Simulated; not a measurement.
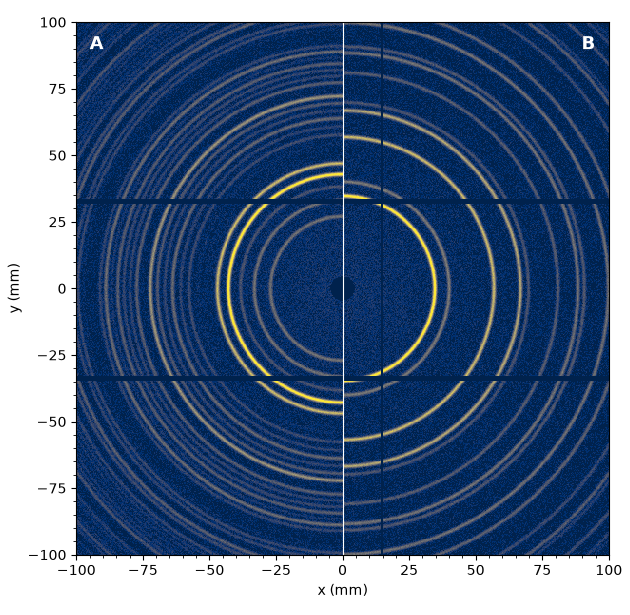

Simulated X-ray powder rings on a flat area detector normal to the beam: λ = 0.2066 Å, sample-to-detector distance 420 mm, axes in mm from the beam centre, beam polarised horizontally, for a fine-grained powder without texture. Kinematic intensities with B = 0.3 Å² for all atoms, without absorption; brightness goes as intensity to the power 0.5, clipped at the top, with counting noise. Reflections closer than the ring width show as one ring. The left and right halves show two different samples, each scaled to its strongest ring.

Structure 1:
```yaml
crystal:
  lattice:
    - [4.54800, 0.00000, 0.00000]
    - [0.00000, 4.54800, 0.00000]
    - [0.00000, 0.00000, 4.54800]
  atoms:
    - { symbol: Mn, position: [0.13800, 0.13800, 0.13800] }
    - { symbol: Mn, position: [0.36200, 0.86200, 0.63800] }
    - { symbol: Mn, position: [0.63800, 0.36200, 0.86200] }
    - { symbol: Mn, position: [0.86200, 0.63800, 0.36200] }
    - { symbol: Si, position: [0.84600, 0.84600, 0.84600] }
    - { symbol: Si, position: [0.65400, 0.15400, 0.34600] }
    - { symbol: Si, position: [0.34600, 0.65400, 0.15400] }
    - { symbol: Si, position: [0.15400, 0.34600, 0.65400] }
```

Structure 2:
```cif
data_structure
_symmetry_space_group_name_H-M 'F-43m'
_symmetry_Int_Tables_number 216
_cell_length_a 4.3480
_cell_length_b 4.3480
_cell_length_c 4.3480
_cell_angle_alpha 90.000
_cell_angle_beta 90.000
_cell_angle_gamma 90.000
_cell_volume 82.20
loop_
_atom_site_label
_atom_site_type_symbol
_atom_site_symmetry_multiplicity
_atom_site_Wyckoff_symbol
_atom_site_fract_x
_atom_site_fract_y
_atom_site_fract_z
_atom_site_occupancy
Si1 Si 4 a 0.00000 0.00000 0.00000 1
C1 C 4 c 0.25000 0.75000 0.75000 1
```

All cells are input geometries of electronic-structure calculations (not necessarily at equilibrium).

Which structure gives which half?

Half A is structure 1 (MnSi): 110 at 27.0 mm (d = 3.22 Å), 111 at 33.1 mm (d = 2.63 Å), 200 at 38.3 mm (d = 2.27 Å), 210/201 at 42.8 mm (d = 2.03 Å).
Half B is structure 2 (SiC): 111 at 34.7 mm (d = 2.51 Å), 200 at 40.0 mm (d = 2.17 Å), 220 at 56.8 mm (d = 1.537 Å), 311 at 66.8 mm (d = 1.311 Å).

Of two timed runs behind this (inputs of 2 to 8 atoms), the shorter took 1.4 s of wall time and the longer 8.8 s, on 2 threads of AMD EPYC 7R13 (Zen 3) or Arm Neoverse V1. Launch command: `dft run input.yaml --threads 2 --pin off --max-ram 5120MiB --backend cpu --events-out ev --progress --plain --runs-dir out`. The hosts were shared, so the times are rough. The program was a development build.
